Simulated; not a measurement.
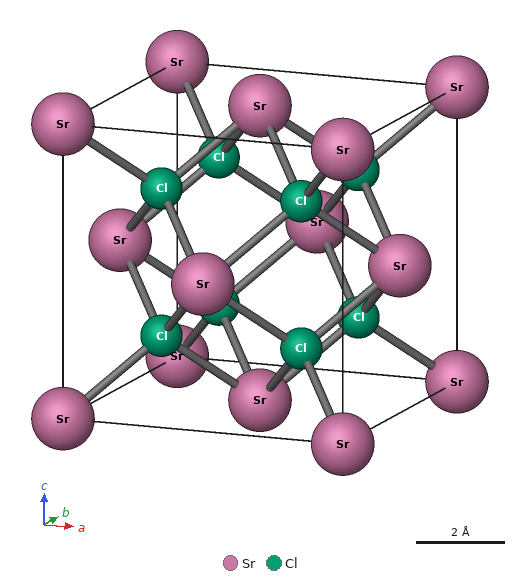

This is a symmetric starting cell of SrCl₂ (made from another compound by putting Sr in place of Ca). A ball-and-stick model of the conventional cell (4 times the calculation's cell), seen slightly off an axis. Lengths and directions refer to the drawn axes.

The calculation used DFT PBE, scalar-relativistic, plane waves, PAW. Settings: plane-wave cutoff 420 eV; k-point mesh 6 × 6 × 6; occupations gaussian; smearing width 0.02 eV; no spin polarisation.

Change: All lengths are scaled by −2.0 % (volume −5.8 %), the atoms keeping their fractional coordinates. No relaxation follows. The starting cell wasn't computed here and needn't be at equilibrium, so pressure and forces aren't due to the change alone.

What is the effect?

Answer. Near-neighbour distances before and after: Cl–Sr 2.993 → 2.934 Å. The space group stays Fm-3m (No. 225). The pressure is 5.0 GPa (not all of it need come from the change, since the unchanged cell can be under pressure at this level too). All forces vanish by symmetry.

The changed structure in the same view:

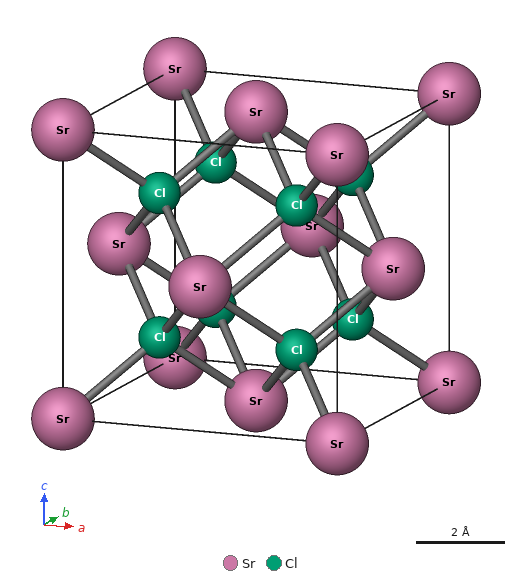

Time and hardware: the PBE single point behind this (3 atoms in its input) took 0.54 s on one thread (processor not recorded). The program was a development build.
